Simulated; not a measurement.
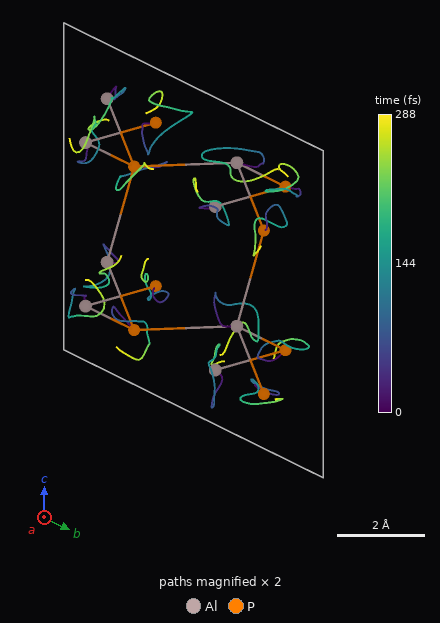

A Born-Oppenheimer molecular dynamics run of a 16-atom cell of AlP (set up in P6_3mc), 288 fs long. Lines trace each atom's path, coloured by time; spheres stand at the starting positions. The excursions are magnified 2 times. Seen along the a axis in the simulation cell.

These are results of an electronic-structure code, DFT PBEsol, scalar-relativistic, plane waves, PAW, not measurements. Run with plane-wave cutoff 420 eV; k-point mesh 2 × 2 × 2; Fermi-Dirac smearing 0.103 eV; volume 1.04 times that of the reference cell; Langevin thermostat (NVT); set temperature 1200 K; time step 6 fs; friction 0.005 per fs.

Input file:
```yaml
crystal:
  lattice:
    - [1.9571619596, -3.3899039526, -6.4248927612]
    - [1.9571619596, -3.3899039526, 6.4248927612]
    - [-7.8286478382, -1.0e-10, 0.0]
  atoms:
    - { symbol: Al, position: [0.1666321667, 0.1667011667, 0.3333333333] }
    - { symbol: Al, position: [0.6666321667, 0.6667011667, 0.3333333333] }
    - { symbol: Al, position: [0.1666321667, 0.1667011667, 0.8333333333] }
    - { symbol: Al, position: [0.6666321667, 0.6667011667, 0.8333333333] }
    - { symbol: Al, position: [0.0832988333, 0.5833678333, 0.1666666667] }
    - { symbol: Al, position: [0.5832988333, 0.0833678333, 0.1666666667] }
    - { symbol: Al, position: [0.0832988333, 0.5833678333, 0.6666666667] }
    - { symbol: Al, position: [0.5832988333, 0.0833678333, 0.6666666667] }
    - { symbol: P, position: [0.9792011667, 0.3541321667, 0.3333333333] }
    - { symbol: P, position: [0.4792011667, 0.8541321667, 0.3333333333] }
    - { symbol: P, position: [0.9792011667, 0.3541321667, 0.8333333333] }
    - { symbol: P, position: [0.4792011667, 0.8541321667, 0.8333333333] }
    - { symbol: P, position: [0.8958678333, 0.7707988333, 0.1666666667] }
    - { symbol: P, position: [0.3958678333, 0.2707988333, 0.1666666667] }
    - { symbol: P, position: [0.8958678333, 0.7707988333, 0.6666666667] }
    - { symbol: P, position: [0.3958678333, 0.2707988333, 0.6666666667] }
basis:
  ecutwfc: 420
kpoints:
  mp_grid: { grid: [2, 2, 2], shift: [0.5, 0.5, 0.5] }
hamiltonian:
  xc: pbesol
scf:
  occupations: { method: fermi_dirac, width: 0.1034 }
  lower_state_search: "off"
  convergence: { dr2_threshold: 1.0e-07 }
output:
  forces: true
  stress: true
md:
  timestep: 6.0
  n_steps: 48
  ensemble: nvt_langevin
  temperature: 1200.0
  initial_velocities: maxwell_boltzmann
  seed: 30198
  friction: 0.005
```

Launched with:
```bash
dft run input.yaml --threads 4 --pin off --max-ram 5120MiB --backend cpu --events-out ev --progress --plain --runs-dir out
```

What do the traces tell about the motion?

In the second half of the run the atoms are, in the root-mean-square, this far from where they began (common drift taken out): Al 0.29 Å, P 0.26 Å. That is small against the typical shortest distance between atoms in the first frame, about 2.4 Å: the atoms vibrate about their sites and the arrangement holds. The mean temperature in the second half is 916 K (standard deviation 161 K). The potential energy still changes at the end, so equilibrium isn't shown. The potential energy in the second half lies on average 137 meV per atom above the first frame. The mean pressure there is −2.4 GPa. The time step of 6 fs is long for the fastest vibrations here (lightest element aluminium).

The run took of the order of 5 core-minutes on a shared host.
